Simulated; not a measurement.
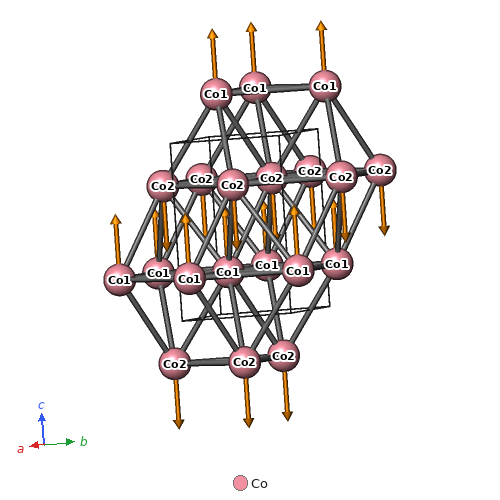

The system is Co (P6_3/mmc, No. 194; 2 atoms in the cell); the picture shows the reference structure; orange arrows give the pattern of the mode. 
- The energy is mapped over a normal mode and a strain (zone-centre modes of the 2-atom cell of this scan) (x along [1 0 0], y along [1 2 0], z along [0 0 1] of the conventional cell).
- First axis: amplitude of mode 6 (291 cm⁻¹), largest displacement in the unstrained cell. Second axis: equal normal strain along x, y and z.
- Nothing is relaxed (the pattern is fixed in fractional coordinates).
- Grid: 7 × 7 points; 28 points were computed and 21 follow by symmetry.
- Points are written as (first, second).
- Energies are in meV per cell, from the lowest grid point.
- The electronic state followed may not be the lowest one.
- Level of theory: DFT LDA, scalar-relativistic, plane waves, PAW. Settings: cutoff 520 eV, k-mesh 21×21×12 in the order of the run's cell vectors, gaussian smearing 0.15 eV, spin-polarised.

Its coordinates:

```yaml
crystal:
  lattice:
    - [2.42876, 0.00000, 0.00000]
    - [-1.21438, 2.10337, 0.00000]
    - [0.00000, 0.00000, 3.91775]
  atoms:
    - { symbol: Co, position: [0.66667, 0.33333, 0.25000] }
    - { symbol: Co, position: [0.33333, 0.66667, 0.75000] }
```

Range: amplitude of mode 6 (291 cm⁻¹), largest displacement in the unstrained cell from −0.09 to 0.09 Å; equal normal strain along x, y and z from −2.50 to 2.50 %.

Question: Predict the map.

Answer: The lowest grid point is at (0.00 Å, 0.00 %). It is the only kind of minimum in the scanned range. The highest grid point, (−0.09 Å, −2.50 %), lies 334 meV above the lowest.

```csv
"second ↓, first →",−0.09,−0.06,−0.03,0.00,0.03,0.06,0.09
2.50,201,134,98,88,98,134,201
1.67,171,94,53,40,53,94,171
0.83,158,72,25,10,25,72,158
0.00,166,70,17,0,17,70,166
−0.83,197,90,30,11,30,90,197
−1.67,252,134,67,45,67,134,252
−2.50,334,203,128,103,128,203,334
```

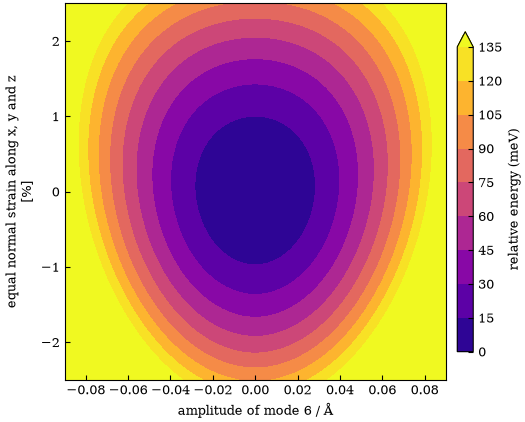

The picture shows filled contours, one colour for all values above the top of the scale. Between grid points the surface is interpolated.

Each point was launched as `dft run input.yaml --threads 2 --pin off --max-ram 4096MiB --backend cpu --events-out ev --progress --plain --runs-dir out`. Time for the 28 points that were run: 23 min on 2 threads of Arm Neoverse N1 (shared host).

PAW datasets: the set soft_1.
